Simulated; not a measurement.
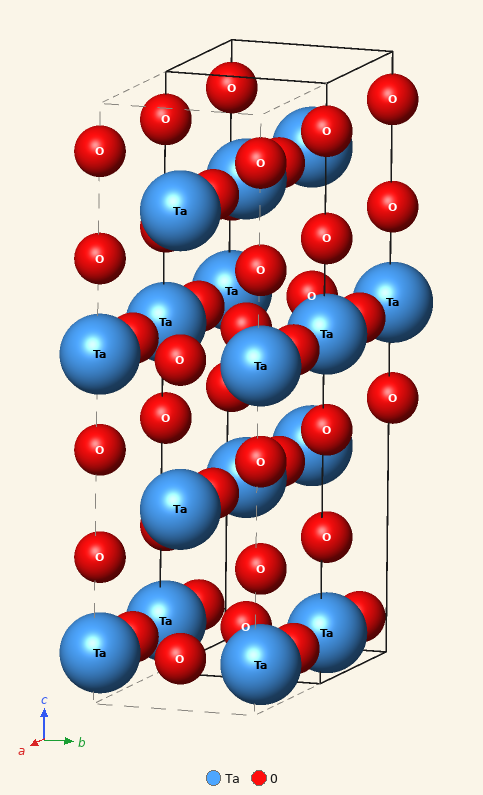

Shown here is a spheres-only view of the crystal, taken slightly off an axis. The solid frame is a single conventional unit cell within a 2×1×1 block.

Ta₂O₅, space group Pm (No. 6), a = 3.86 Å, b = 3.67 Å, c = 12.92 Å, α = 90.00°, β = 91.71°, γ = 90.00°.

Level of theory and settings: DFT r2SCAN, scalar-relativistic, plane waves, PAW, a cutoff energy of 500 eV, k-points about 0.24 Å⁻¹ apart, Gaussian smearing of 0.05 eV, no spin polarisation.

Is the electronic structure metallic or gapped?

Answer. A semiconductor at this level, with a gap of 0.75 eV on the k-mesh (the true edges may lie between mesh points, so the gap can be somewhat smaller).

Under what pressure is the structure?

Answer. The computed pressure is -0.2 GPa (stretched: it would shrink). The stress isn't hydrostatic: its largest component is 1.5 GPa in size.

Starting structure: a structure listed in the Materials Project. The cell was then strained or its atoms displaced on purpose. A calculation with the program used it as input.

At this level of theory the run's own cell isn't at rest (force components up to 0.9 eV/Å), so its distances can differ from those at equilibrium, the more so the softer the solid.

The r2SCAN single point behind this (14 atoms in its input) took 27 s on 2 threads of virtual AMD Turin (Zen 5), with a peak memory of 0.96 GiB. The command was `dft run input.yaml --threads 2 --pin off --max-ram 5120MiB --backend cpu --events-out ev --progress --plain --runs-dir out`. The host was shared, and the program was a development build.
